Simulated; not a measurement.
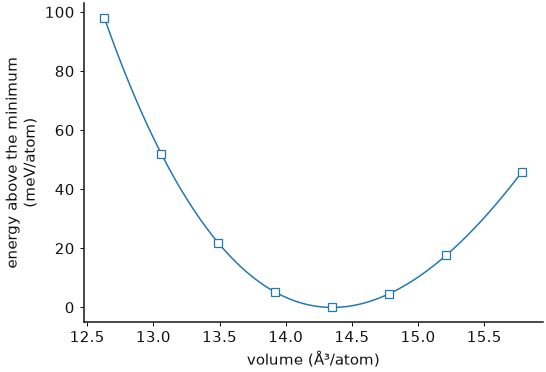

The picture above shows the energy above the minimum against volume for Al₃Ni, space group Pnma (No. 62).

Starting cell:
```cif
data_structure
_symmetry_space_group_name_H-M 'P 1'
_symmetry_Int_Tables_number 1
_cell_length_a 6.5891
_cell_length_b 7.3176
_cell_length_c 4.7626
_cell_angle_alpha 90.000
_cell_angle_beta 90.000
_cell_angle_gamma 90.000
_cell_volume 229.64
loop_
_atom_site_label
_atom_site_type_symbol
_atom_site_fract_x
_atom_site_fract_y
_atom_site_fract_z
_atom_site_occupancy
Al1 Al 0.00993 0.25000 0.91492 1
Al2 Al 0.17117 0.44373 0.36615 1
Al3 Al 0.17117 0.05627 0.36615 1
Al4 Al 0.32883 0.55627 0.86615 1
Al5 Al 0.67117 0.44373 0.13385 1
Al6 Al 0.82883 0.94373 0.63385 1
Al7 Al 0.67117 0.05627 0.13385 1
Al8 Al 0.82883 0.55627 0.63385 1
Al9 Al 0.32883 0.94373 0.86615 1
Al10 Al 0.50993 0.25000 0.58508 1
Al11 Al 0.99007 0.75000 0.08508 1
Al12 Al 0.49007 0.75000 0.41492 1
Ni1 Ni 0.87076 0.25000 0.44241 1
Ni2 Ni 0.37076 0.25000 0.05759 1
Ni3 Ni 0.12924 0.75000 0.55759 1
Ni4 Ni 0.62924 0.75000 0.94241 1
```

How it was computed, with an electronic-structure code: third-order Birch-Murnaghan fit to density functional energies at scaled volumes of the given relaxed cell, shape and atoms relaxed at each volume (as far as symmetry leaves them free); energies count from the fitted minimum; plane waves with PAW datasets, Γ-centred k mesh. Level: PBEsol, no spin polarisation.

wave cutoff 420 eV; k mesh 6×6×8; occupations Gaussian; smearing width 0.1 eV.

From this curve and the settings, what does the calculation give for the pressure at the same points?

The pressure falls from 20.41 GPa at volume 12.630 Å³/atom to −9.41 GPa at 15.788 Å³/atom, and changes sign near 14.35 Å³/atom.

```tsv
volume (Å³/atom)	pressure (GPa)
12.630	20.41
13.061	14.05
13.491	8.60
13.922	3.97
14.352	0.00
14.783	-3.38
15.213	-6.25
15.788	-9.41
```

Keep in mind: no spin polarisation, a magnetic state may lie lower.

Wall-clock times with 16 atoms in the input, where recorded: PBEsol fixed-volume relaxation (7 runs), 1.7 to 2.9 min each; PBEsol cell relaxation, 2.9 min. They ran on 4 threads of AMD EPYC 7R43 (Zen 3). Launch command: `dft run input.yaml --threads 4 --pin off --max-ram 10240MiB --backend cpu --events-out ev --progress --plain --runs-dir out`. Each time covers all that its run computed. The hosts were shared with other jobs. The program was a development build.
